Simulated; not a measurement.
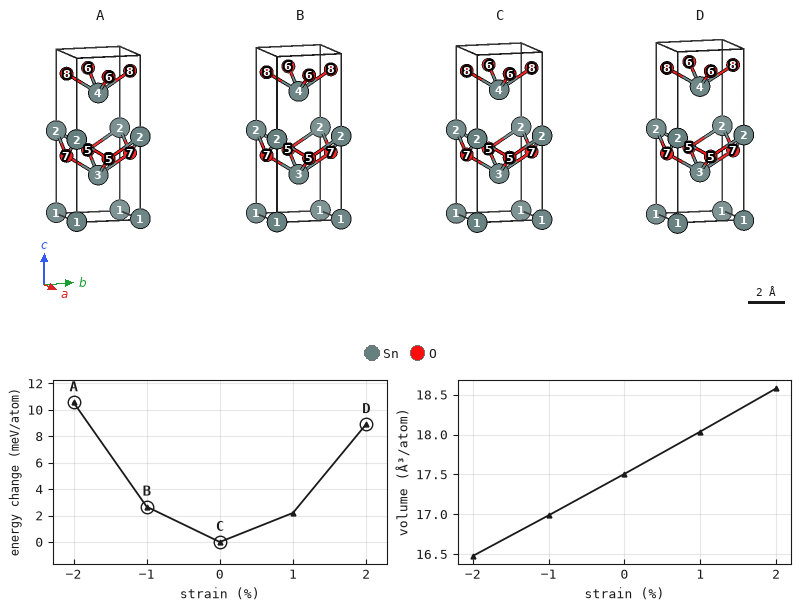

Members of a series of calculations on a crystal of SnO (set up in Cmce), marked on the first curve. A ball-and-stick model of the cell of the calculation, seen slightly off an axis.

The calculation used DFT PBE+D3(BJ), scalar-relativistic, plane waves, PAW. Settings: plane-wave cutoff 420 eV; k-point mesh 10 × 10 × 4; occupations gaussian; smearing width 0.1 eV; no spin polarisation.

### Which kind of strain is it, and how does the structure respond?

Equal strain along all axes, cell held, atoms relaxed. A (strain −2.0 %): energy change 10.6 meV/atom, volume 16.48 Å³ per atom. B (strain −1.0 %): energy change 2.7 meV/atom, volume 16.99 Å³ per atom. C (strain 0.0 %): energy change 0.0 meV/atom, volume 17.51 Å³ per atom. D (strain 2.0 %): energy change 8.9 meV/atom, volume 18.58 Å³ per atom. The rest compares A with D. The drawn cell changes as follows: a = b 3.759 → 3.913 Å (+4.1 %), c 9.327 → 9.708 Å (+4.1 %); the volume changes by +12.8 %. Among the bonded contacts that change: O–Sn 2.219 → 2.264 Å.

Wall time of the runs with 8 atoms in the input, where recorded: PBE+D3(BJ) single point, 24 s; PBE+D3(BJ) relaxation (4 runs), 79 s to 2.9 min each. They ran on 2 threads of Intel Xeon at 2.7 GHz. Each time covers all that its run computed. The hosts were shared, so the times are rough. The program was a development build.
